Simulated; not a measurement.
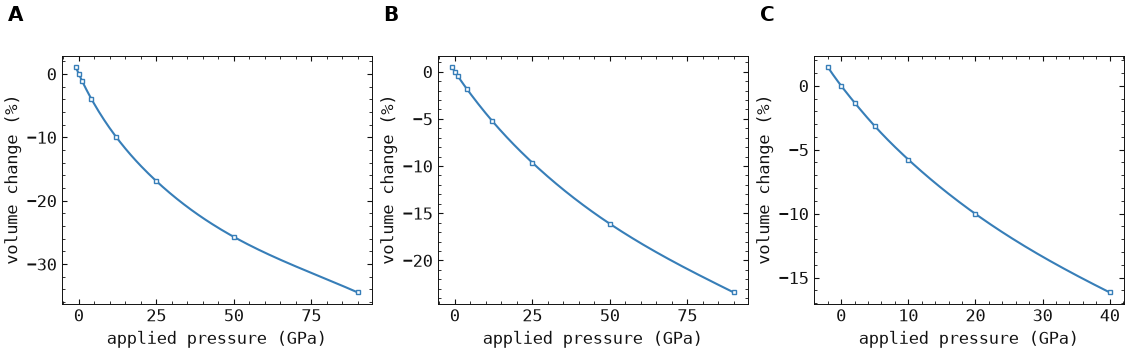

Each panel shows the volume change against applied pressure for one of these solids: SnPt, P6_3/mmc (No. 194), 20.3 Å³/atom; V₂H, C2/m (No. 12), 9.5 Å³/atom; YAlSi, Cmcm (No. 63), 19.6 Å³/atom.

Method: volume, enthalpy and cell of a crystal along a series of hydrostatic pressures at zero temperature, keeping its symmetry; changes are against the given cell; the k mesh follows the cell and the gap; plane waves with PAW datasets, Γ-centred k mesh; energies extrapolated to zero smearing. Level: r2SCAN, no spin polarisation.

Question: Match the panels to the solids.

Answer: A is YAlSi (volume change from −34.47 % to 1.10 %); B is V₂H (volume change from −23.40 % to 0.50 %); C is SnPt (volume change from −16.16 % to 1.47 %).

For V₂H, limits of the calculation: far from the equilibrium volume.

For YAlSi, limits of the calculation: far from the equilibrium volume.

Time and hardware: 23 timed runs behind this (inputs of 3 to 6 atoms) took 2.5 to 7.2 min of wall time each (median 3.5 min), on one thread of AMD EPYC 7R43 (Zen 3) or Arm Neoverse V1. The hosts were shared, so the times are rough. The program was a development build.
